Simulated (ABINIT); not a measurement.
# Single-point calculation, with input and output: AlRu

The run: single-point calculation of AlRu (2 atoms in the cell). Method and program: Kohn-Sham DFT of a periodic cell, PBE, JTH PAW PBE v2.0, no spin polarisation (ABINIT 10.8.3).

The structure derives from an entry of the Crystallography Open Database.

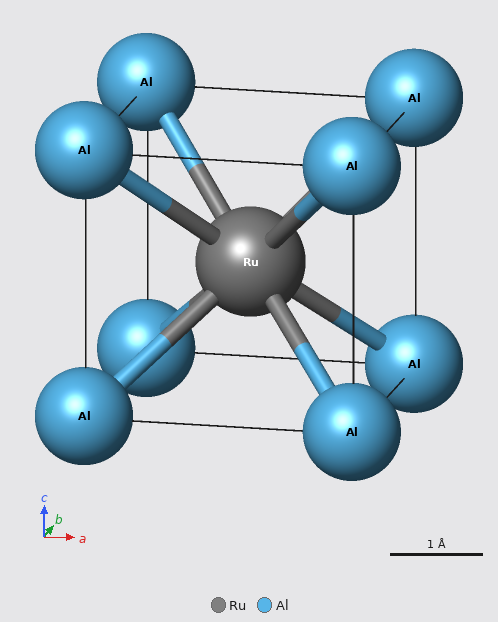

Fig. 1: The structure as given in the input (ball-and-stick view of the cell of the calculation, seen slightly off an axis). Near neighbours in the crystal (not all of them lie inside the picture): Ru has 8 Al at 2.52 to 2.67 Å; Al has 8 Ru at 2.52 to 2.67 Å.

**Results in brief**

| quantity | value |
| --- | --- |
| outcome | converged |
| space group (tolerance 0.01 Å) | Pm (6) |
| electrons treated | 19 |
| free energy | −2662.4541 eV |
| Fermi energy | 11.942 eV |
| gap on the k-point mesh | none (metallic) |
| pressure | 3.12 GPa |
| largest force (length of the vector) | 0.705 eV/Å |
| hardware | 1 thread of Arm Neoverse V1, 24 GiB of memory available, shared host |
| wall time | 56 s |
| peak memory | 0.17 GiB |

**Input file**
```
# Pseudopotentials
pp_dirpath "./"
pseudos "Ru.GGA_PBE-JTH.xml, Al.GGA_PBE-JTH.xml"

# Structure
acell 3*1.0
rprim
     5.6533046744     0.0000000000     0.0000000000
     0.0000000000     5.6533046744     0.0000000000
     0.0000000000     0.0000000000     5.6533046744
ntypat 2
znucl 44 13
natom 2
typat 1 2
xred
     0.4970030000     0.5110170000     0.4878020000
    -0.0043240000    -0.0088300000     0.0100190000
chkprim 0
chksymtnons 0
tolsym 1.0e-6

# Plane-wave basis
ecut 15.0
pawecutdg 22.5
pawxcdev 0

# k points
kptopt 1
ngkpt 9 9 9
nshiftk 1
shiftk 0.0 0.0 0.0

# Exchange and correlation
ixc 11

# Bands and occupations
nband 14
occopt 4
tsmear 0.1 eV

# SCF cycle
nstep 100
tolvrs 1.0e-9

# Output
iomode 3
prtwf 0
prtden 0
prteig 0
prtebands 0
enunit 2
```

Command:
```bash
abinit run.abi > log 2>&1
```

**What the program printed**
```
.Version 10.8.3 of ABINIT
 Symmetries : space group P1 (#  1); Bravais aP (primitive triclinic)
================================================================================
 Values of the parameters that define the memory need of the present run
     intxc =       0    ionmov =       0      iscf =      17    lmnmax =      18
     lnmax =       6     mgfft =      20  mpssoang =       3    mqgrid =    3001
     natom =       2  nloc_mem =       2    nspden =       1   nspinor =       1
    nsppol =       1      nsym =       1    n1xccc =       1    ntypat =       2
    occopt =       4   xclevel =       2
       mpw =         513          nfft =        8000          nkpt =         365
 PAW method is used; the additional fine FFT grid is defined by:
   mgfftf=        27    nfftf =     19683
================================================================================
================================================================================

--------------------------------------------------------------------------------
------------- Echo of variables that govern the present computation ------------
--------------------------------------------------------------------------------
 -outvars: echo values of preprocessed input variables --------
            acell      1.0000000000E+00  1.0000000000E+00  1.0000000000E+00 Bohr
              amu      1.01070000E+02  2.69815390E+01
          chkprim           0
      chksymtnons           0
             ecut      1.50000000E+01 Hartree
           enunit           2
                       outvar_i_n : Printing only first  50 k-points.
              ixc          11
                       outvar_i_n : Printing only first  50 k-points.
         kptrlatt        9    0    0      0    9    0      0    0    9
          kptrlen      5.08797421E+01
            natom           2
            nband          14
            ngfft          20      20      20
          ngfftdg          27      27      27
             nkpt         365
            nstep         100
             nsym           1
           ntypat           2
                       prtocc : prtvol=0, do not print more k-points.
           occopt           4
        pawecutdg      2.25000000E+01 Hartree
         pawxcdev           0
           prtden           0
        prtebands           0
           prteig           0
            prtwf           0
            rprim      5.6533046744E+00  0.0000000000E+00  0.0000000000E+00
                       0.0000000000E+00  5.6533046744E+00  0.0000000000E+00
                       0.0000000000E+00  0.0000000000E+00  5.6533046744E+00
          spgroup           1
           tolsym      1.00000000E-06
           tolvrs      1.00000000E-09
           tsmear      3.67493222E-03 Hartree
            typat      1  2
           useylm           1
                       outvars : Printing only first  50 k-points.
           xangst      1.4868341738E+00  1.5287584562E+00  1.4593084622E+00
                      -1.2935678391E-02 -2.6415827982E-02  2.9972840380E-02
            xcart      2.8097093831E+00  2.8889347948E+00  2.7576933268E+00
                      -2.4444889412E-02 -4.9918680275E-02  5.6640459533E-02
             xred      4.9700300000E-01  5.1101700000E-01  4.8780200000E-01
                      -4.3240000000E-03 -8.8300000000E-03  1.0019000000E-02
            znucl       44.00000   13.00000

================================================================================

 chkinp: Checking input parameters for consistency.

================================================================================
== DATASET  1 ==================================================================

--- !DatasetInfo
iteration_state: {dtset: 1, }
dimensions: {natom: 2, nkpt: 365, mband: 14, nsppol: 1, nspinor: 1, nspden: 1, mpw: 513, }
cutoff_energies: {ecut:  15.0, pawecutdg:  22.5, }
electrons: {nelect:   1.90000000E+01, charge:   0.00000000E+00, occopt:   4.00000000E+00, tsmear:   3.67493222E-03, }
meta: {optdriver: 0, ionmov: 0, optcell: 0, iscf: 17, paral_kgb: 0, }
...

 Exchange-correlation functional for the present dataset will be:
  GGA: Perdew-Burke-Ernzerhof functional - ixc=11
  J.P.Perdew, K.Burke, M.Ernzerhof, PRL 77, 3865 (1996)

 Real(R)+Recip(G) space primitive vectors, cartesian coordinates (Bohr,Bohr^-1):
 R(1)=  5.6533047  0.0000000  0.0000000  G(1)=  0.1768877  0.0000000  0.0000000
 R(2)=  0.0000000  5.6533047  0.0000000  G(2)=  0.0000000  0.1768877  0.0000000
 R(3)=  0.0000000  0.0000000  5.6533047  G(3)=  0.0000000  0.0000000  0.1768877
 Unit cell volume ucvol=  1.8067879E+02 bohr^3
 Angles (23,13,12)=  9.00000000E+01  9.00000000E+01  9.00000000E+01 degrees

 Coarse grid specifications (used for wave-functions):

 getcut: wavevector=  0.0000  0.0000  0.0000  ngfft=  20  20  20
         ecut(hartree)=     15.000   => boxcut(ratio)=   2.02916

 Fine grid specifications (used for densities):

 getcut: wavevector=  0.0000  0.0000  0.0000  ngfft=  27  27  27
         ecut(hartree)=     22.500   => boxcut(ratio)=   2.15385

--- Pseudopotential description ------------------------------------------------
- pspini: atom type   1  psp file is ./Ru.GGA_PBE-JTH.xml
 Pseudopotential format is: paw10
 basis_size (lnmax)=  6 (lmn_size= 18), orbitals=   0   0   1   1   2   2
 Spheres core radius: rc_sph= 2.21046734
 Shapefunction is SIN type: shapef(r)=[sin(pi*r/rshp)/(pi*r/rshp)]**2
 Radius for shape functions =  2.00219127
 Compensation charge density is not taken into account in XC energy/potential

- pspini: atom type   2  psp file is ./Al.GGA_PBE-JTH.xml
 Pseudopotential format is: paw10
 basis_size (lnmax)=  4 (lmn_size=  8), orbitals=   0   0   1   1
 Spheres core radius: rc_sph= 1.90363307
 Shapefunction is SIN type: shapef(r)=[sin(pi*r/rshp)/(pi*r/rshp)]**2
 Radius for shape functions =  1.60786206
 Compensation charge density is not taken into account in XC energy/potential

   5.41631647E+02                                ecore*ucvol(ha*bohr**3)
--------------------------------------------------------------------------------

================================================================================

--- !BeginCycle
iteration_state: {dtset: 1, }
solver: {iscf: 17, nstep: 100, nline: 4, wfoptalg: 10, }
tolerances: {tolvrs: 1.00E-09, }
...

     iter   Etot(hartree)      deltaE(h)  residm     nres2
 ETOT  1  -97.212758130136    -9.721E+01 7.201E+00 4.031E+00
 ETOT  2  -97.857157105404    -6.444E-01 1.857E-01 1.738E+00
 ETOT  3  -97.844560089129     1.260E-02 7.454E-02 2.566E-01
 ETOT  4  -97.843714638078     8.455E-04 3.932E-02 3.608E-02
 ETOT  5  -97.843392791001     3.218E-04 5.202E-03 1.567E-03
 ETOT  6  -97.843383628534     9.162E-06 1.235E-02 1.086E-04
 ETOT  7  -97.843383394064     2.345E-07 3.273E-03 8.061E-07
 ETOT  8  -97.843383404978    -1.091E-08 5.307E-03 1.549E-07
 ETOT  9  -97.843383404253     7.250E-10 1.008E-03 3.510E-09
 ETOT 10  -97.843383404279    -2.623E-11 1.341E-03 5.350E-10

 At SCF step   10       nres2   =  5.35E-10 < tolvrs=  1.00E-09 =>converged.

 Cartesian components of stress tensor (hartree/bohr^3)
  sigma(1 1)= -1.12330501E-04  sigma(3 2)=  2.10381146E-05
  sigma(2 2)= -1.04102639E-04  sigma(3 1)=  1.72985326E-06
  sigma(3 3)= -1.01476921E-04  sigma(2 1)= -1.75267555E-06

--- !ResultsGS
iteration_state: {dtset: 1, }
comment   : Summary of ground state results
lattice_vectors:
- [  5.6533047,   0.0000000,   0.0000000, ]
- [  0.0000000,   5.6533047,   0.0000000, ]
- [  0.0000000,   0.0000000,   5.6533047, ]
lattice_lengths: [   5.65330,    5.65330,    5.65330, ]
lattice_angles: [ 90.000,  90.000,  90.000, ] # degrees, (23, 13, 12)
lattice_volume:   1.8067879E+02
convergence: {deltae: -2.623E-11, res2:  5.350E-10, residm:  1.341E-03, diffor: null, }
etotal    :  -9.78433834E+01
entropy   :   0.00000000E+00
fermie    :   4.38844727E-01
cartesian_stress_tensor: # hartree/bohr^3
- [ -1.12330501E-04,  -1.75267555E-06,   1.72985326E-06, ]
- [ -1.75267555E-06,  -1.04102639E-04,   2.10381146E-05, ]
- [  1.72985326E-06,   2.10381146E-05,  -1.01476921E-04, ]
pressure_GPa:   3.1177E+00
xred      :
- [  4.9700E-01,   5.1102E-01,   4.8780E-01, Ru]
- [ -4.3240E-03,  -8.8300E-03,   1.0019E-02, Al]
cartesian_forces: # hartree/bohr
- [ -6.47607046E-04,  -9.12360064E-03,   1.02052560E-02, ]
- [  6.47607046E-04,   9.12360064E-03,  -1.02052560E-02, ]
force_length_stats: {min:   1.37042597E-02, max:   1.37042597E-02, mean:   1.37042597E-02, }
...

 Integrated electronic density in atomic spheres:
 ------------------------------------------------
 Atom  Sphere_radius  Integrated_density
    1        2.21047         13.81376489
    2        1.90363          0.81951712

================================================================================

 ----iterations are completed or convergence reached----

 Mean square residual over all n,k,spin=   23.504E-07; max=  13.412E-04
 reduced coordinates (array xred) for    2 atoms
       0.497003000000      0.511017000000      0.487802000000
      -0.004324000000     -0.008830000000      0.010019000000
 rms dE/dt=  4.4730E-02; max dE/dt=  5.7891E-02; dE/dt below (all hartree)
    1       0.003805880295      0.051278086145     -0.057496114077
    2      -0.003516359584     -0.051878902141      0.057890728494

 cartesian coordinates (angstrom) at end:
    1      1.48683417378331     1.52875845615464     1.45930846220213
    2     -0.01293567839115    -0.02641582798194     0.02997284037950

 cartesian forces (hartree/bohr) at end:
    1     -0.00064760704583    -0.00912360063954     0.01020525597118
    2      0.00064760704583     0.00912360063954    -0.01020525597118
 frms,max,avg= 7.9121580E-03 1.0205256E-02  -2.561E-05  5.314E-05 -3.490E-05 h/b

 cartesian forces (eV/Angstrom) at end:
    1     -0.03330129323136    -0.46915440803187     0.52477536151916
    2      0.03330129323136     0.46915440803187    -0.52477536151916
 frms,max,avg= 4.0685952E-01 5.2477536E-01  -1.317E-03  2.732E-03 -1.795E-03 e/A
 length scales=  1.000000000000  1.000000000000  1.000000000000 bohr
              =  0.529177210544  0.529177210544  0.529177210544 angstroms
 Fermi (or HOMO) energy (hartree) =   0.43884   Average Vxc (hartree)=  -0.43884
 Eigenvalues (hartree) for nkpt= 365  k points:
 kpt#   1, nband= 14, wtk=  0.00137, kpt=  0.0000  0.0000  0.0000 (reduced coord)
  -2.19812   -1.09401   -1.09398   -1.09398    0.08628    0.31006    0.31015    0.44713
   0.44763    0.44783    0.66597    0.66627    0.66696    0.84496
      occupation numbers for kpt#   1
   2.00000    2.00000    2.00000    2.00000    2.00000    2.00000    2.00000    0.00258
   0.00174    0.00146    0.00000    0.00000    0.00000    0.00000
 prteigrs : prtvol=0 or 1, do not print more k-points.

 Fermi (or HOMO) energy (eV) =  11.94157   Average Vxc (eV)= -11.94140
 Eigenvalues (   eV  ) for nkpt= 365  k points:
 kpt#   1, nband= 14, wtk=  0.00137, kpt=  0.0000  0.0000  0.0000 (reduced coord)
 -59.81379  -29.76959  -29.76876  -29.76873    2.34773    8.43711    8.43965   12.16691
  12.18067   12.18617   18.12185   18.13021   18.14897   22.99245
 prteigrs : prtvol=0 or 1, do not print more k-points.

--- !EnergyTerms
iteration_state     : {dtset: 1, }
comment             : Components of total free energy in Hartree
kinetic             :  1.26553682950368E+01
hartree             :  2.23420611125841E+01
xc                  : -5.04091670199665E+00
Ewald energy        : -7.32925982536837E+01
psp_core            :  2.99775997832565E+00
local_psp           : -6.46504643568885E+01
PAW spherical_terms :  7.14542399990989E+00
internal            : -9.78433659267124E+01
'-kT*entropy'       : -2.99510479880657E-06
total_energy        : -9.78433689218172E+01
total_energy_eV     : -2.66245370333958E+03
...

--- !EnergyTermsDC
iteration_state     : {dtset: 1, }
comment             : '"Double-counting" decomposition of free energy'
band_energy         : -7.27789057761691E+00
Ewald energy        : -7.32925982536837E+01
psp_core            :  2.99775997832565E+00
xc_dc               : -2.11011996906668E+01
PAW spherical_terms :  8.30548134467689E-01
internal            : -9.78433804091740E+01
'-kT*entropy'       : -2.99510479880657E-06
total_energy_dc     : -9.78433834042788E+01
total_energy_dc_eV  : -2.66245409742744E+03
...

--- !EnergyTermsWithPAWCore
iteration_state     : {dtset: 1, }
comment             : 'Components of total free energy, including PAW core contributions'
Total energy        : -4.77395816837234E+03
Total energy DC     : -4.77395818285480E+03
Total energy (eV)   : -1.29906019641736E+05
Total energy DC (eV): -1.29906020035824E+05
...

 Cartesian components of stress tensor (hartree/bohr^3)
  sigma(1 1)= -1.12330501E-04  sigma(3 2)=  2.10381146E-05
  sigma(2 2)= -1.04102639E-04  sigma(3 1)=  1.72985326E-06
  sigma(3 3)= -1.01476921E-04  sigma(2 1)= -1.75267555E-06

-Cartesian components of stress tensor (GPa)         [Pressure=  3.1177E+00 GPa]
- sigma(1 1)= -3.30487744E+00  sigma(3 2)=  6.18962700E-01
- sigma(2 2)= -3.06280537E+00  sigma(3 1)=  5.08940402E-02
- sigma(3 3)= -2.98555408E+00  sigma(2 1)= -5.15654949E-02

== END DATASET(S) ==============================================================
================================================================================

 -outvars: echo values of variables after computation  --------
            acell      1.0000000000E+00  1.0000000000E+00  1.0000000000E+00 Bohr
           etotal     -9.7843383404E+01
            fcart     -6.4760704583E-04 -9.1236006395E-03  1.0205255971E-02
                       6.4760704583E-04  9.1236006395E-03 -1.0205255971E-02
            rprim      5.6533046744E+00  0.0000000000E+00  0.0000000000E+00
                       0.0000000000E+00  5.6533046744E+00  0.0000000000E+00
                       0.0000000000E+00  0.0000000000E+00  5.6533046744E+00
           strten     -1.1233050091E-04 -1.0410263852E-04 -1.0147692051E-04
                       2.1038114571E-05  1.7298532650E-06 -1.7526755470E-06
           xangst      1.4868341738E+00  1.5287584562E+00  1.4593084622E+00
                      -1.2935678391E-02 -2.6415827982E-02  2.9972840380E-02
             xred      4.9700300000E-01  5.1101700000E-01  4.8780200000E-01
                      -4.3240000000E-03 -8.8300000000E-03  1.0019000000E-02
 Calculation completed.
```

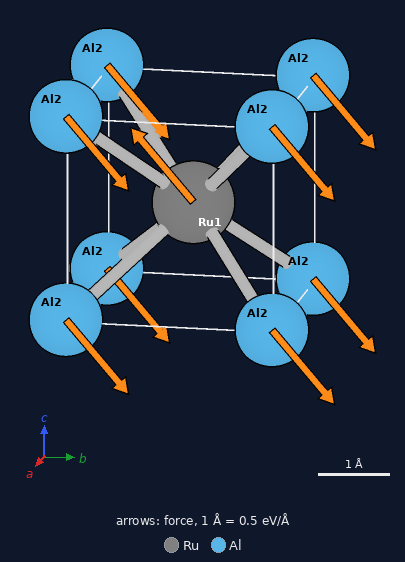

Fig. 2: Forces on the atoms as orange arrows (ball-and-stick view of the cell of the calculation, seen slightly off an axis; atoms are numbered from 1 in the order of the input). The largest act on Ru1 (0.70 eV/Å); Al2 (0.70 eV/Å). The geometry is not a stationary point of this energy.
